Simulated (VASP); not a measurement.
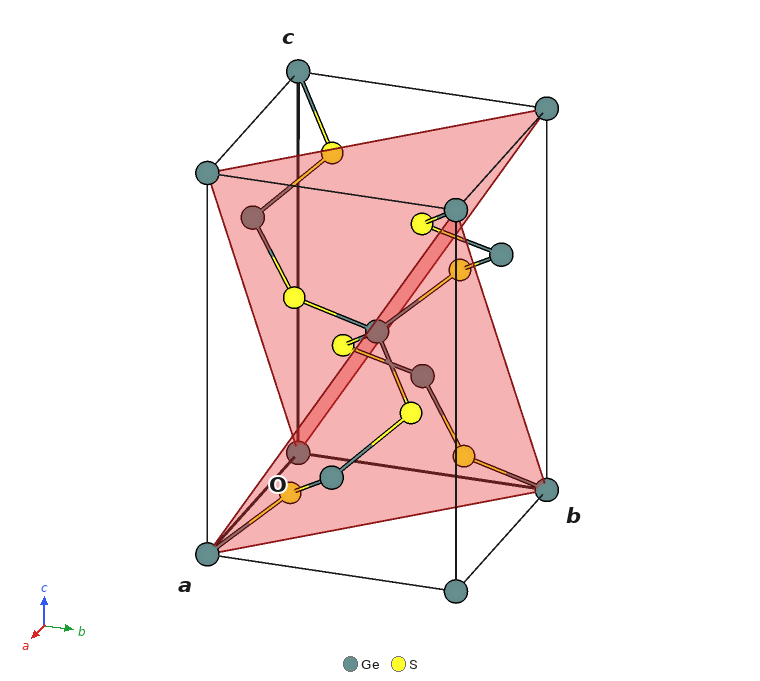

Crystal: GeS₂, a cell listed in the Materials Project, as set up for an electronic-structure calculation. Every member of one family of equally spaced planes, hx + ky + lz = a whole number, that cuts the unit cell is shaded (one member passes through the origin O). The drawing is computed from the coordinates (standard cell, symmetry found to 0.002 Å).

a = 5.683 Å, b = 5.683 Å, c = 8.972 Å, α = 90.00°, β = 90.00°, γ = 90.00°.

Question: What are the Miller indices?

Answer: (1 1 −1); the opposite sign names the same planes. The member next to the origin meets the axes a at 1, b at 1, c at −1.

Question: What is the spacing?

Answer: d = 3.668 Å.

Question: Which atoms of the cell lie in these planes (within 0.03 Å)?

Answer: 1 of the 4 Ge.

Question: The space group is No. 122, I-42d. How many reflections hkl are equivalent to this one (itself included), and does it occur?

Answer: 8 reflections are equivalent in the Laue class 4/mmm. The reflection is systematically absent, by the centring.

Cost: the PBE single point behind this (6 atoms in its input) took 3.7 min of wall time on one MPI rank of Intel Xeon Platinum 8488C (Sapphire Rapids). The command was `mpirun -np 1 vasp_std > vasp.out`. The host was shared, so the time is rough.
